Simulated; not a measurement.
Li3Al2. A set of calculations on one system.

Space group R-3m. The cell comes from a database of computed structures, not from a measurement.

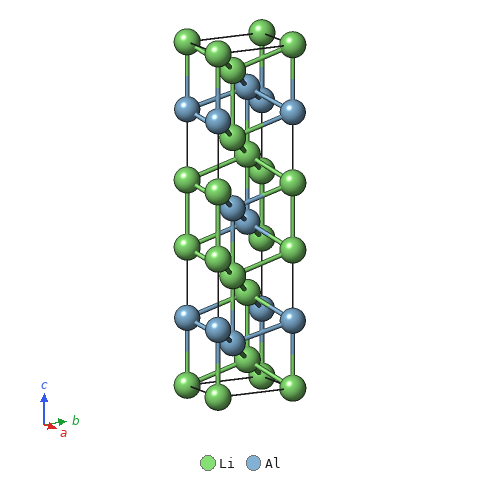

The conventional cell.

```
Li Al
1.0
     4.43389    0.00000    0.00000
    -2.21695    3.83986    0.00000
     0.00000    0.00000   14.11909
Li Al
9 6
Direct
  0.66667 0.33333 0.93112
  0.00000 0.00000 0.59779
  0.33333 0.66667 0.26446
  0.66667 0.33333 0.73554
  0.00000 0.00000 0.40221
  0.33333 0.66667 0.06888
  0.66667 0.33333 0.33333
  0.33333 0.66667 0.66667
  0.00000 0.00000 0.00000
  0.66667 0.33333 0.52969
  0.33333 0.66667 0.86302
  0.00000 0.00000 0.19635
  0.00000 0.00000 0.80365
  0.66667 0.33333 0.13698
  0.33333 0.66667 0.47031
```

These are results of an electronic-structure code, DFT PBE, scalar-relativistic, plane waves, PAW, not measurements.

Core electrons are frozen (PAW), so the maps are meaningful between the atoms, not at the nuclei.

### 1. Bonding charge

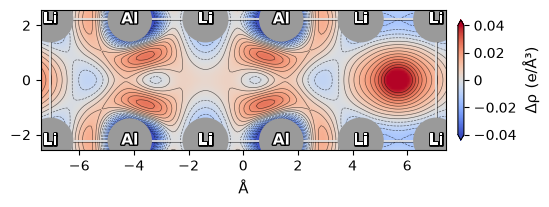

Deformation density (self-consistent density less superposed neutral spherical atoms): a map on the (11̄0) plane of the conventional cell, with grey discs over the atomic cores. Cores are masked to 0.8 Å (Li) and 0.8 Å (Al).

Read the map: where is density gained and where lost?

Answer. Al–Al (2.69 Å): Δρ is +0.05 e/Å³ at the midpoint (this contact isn't in the plane drawn).
Al–Li (2.73 Å): Δρ is about zero at the midpoint.
Li–Li (2.74 Å): Δρ is −0.008 e/Å³ at the midpoint.
Over the whole cell, outside the masked cores, the largest gain, 0.05 e/Å³, lies 1.3 Å from an aluminium nucleus, and the largest loss lies at the edge of the masked core of Al.
In all about 0.09 e an atom is rearranged against the free atoms.
Bader charges: Li +0.82 and Al −1.22 e. Among metals such charges hang on how the charge between the atoms is shared out.

### 2. Taking out a sublattice

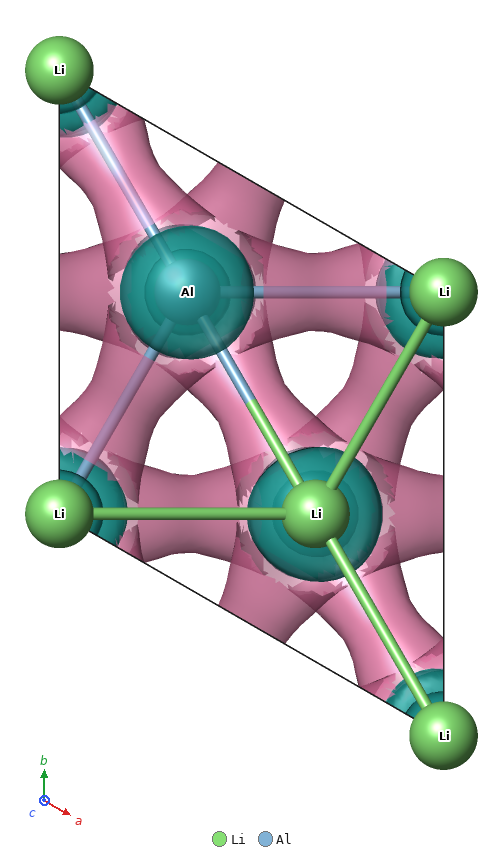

Density of the crystal less the densities of its Li sublattice and of the rest (Al), each computed alone with the atoms in place (the rest without spin, the Li sublattice without): teal surfaces at +0.02 and pink ones at −0.02 e/Å³, in the conventional cell seen along the c axis (the regions close to the nuclei are left out). Cores are masked to 0.8 Å (Li) and 0.8 Å (Al).

How does charge move when the Li sublattice is put in?

Answer. Over the whole cell, outside the masked cores, the largest gain, 0.03 e/Å³, lies 1.2 Å from an aluminium nucleus and 1.8 Å from a lithium one, and the largest loss lies at the edge of the masked core of Al.
- About 0.1 e is rearranged for each Li atom.
- By Bader's partition Li carries +0.82 e, so it gives electrons to the rest. Among metals such charges hang on how the charge between the atoms is shared out.

What is E(crystal) − E(Li sublattice) − E(rest) for each Li atom?

Answer. E(crystal) − E(Li sublattice) − E(rest) is −1.5 eV for each Li atom (negative: bound). The references are the frozen sublattices, not the elements, so this isn't a formation energy. A moment in a sublattice run without spin would make it less negative.

### 3. Change of volume

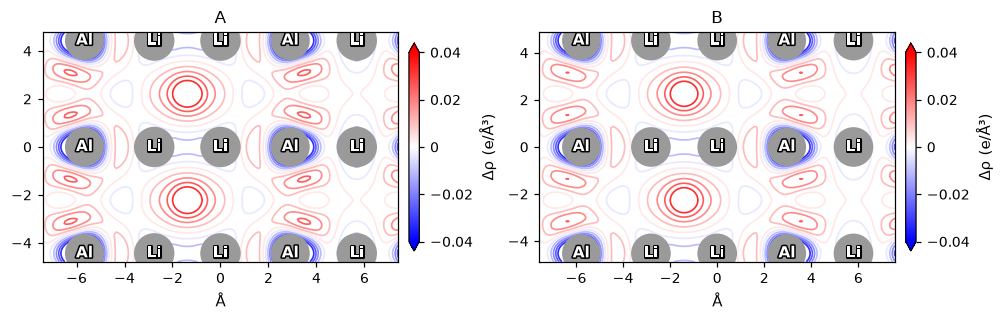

Li3Al2: deformation density on the (11̄0) plane of the conventional cell at two volumes, with the same fractional coordinates and one colour scale. Grey discs cover the cores. Panel B has 106 % of the volume of panel A.

What changes between the database cell and the scaled one?

Answer. From A to B, Al–Li goes from 2.73 to 2.79 Å, and Δρ at its midpoint stays at about zero.
The pressure is 0.4 GPa in A and −1.8 GPa in B.
The rearranged charge is 0.09 e an atom in A and 0.09 e in B.

### 4. Putting it together

The two pressures give a mean stiffness −ΔP/Δln V of about 38 GPa over this range, with the atoms held at their fractional positions.

Run times: 37 s (base cell), 16 s (the rest), 92 s (sublattice Li) and 38 s (scaled cell), on 2 threads of Arm Neoverse V1, on a shared host.
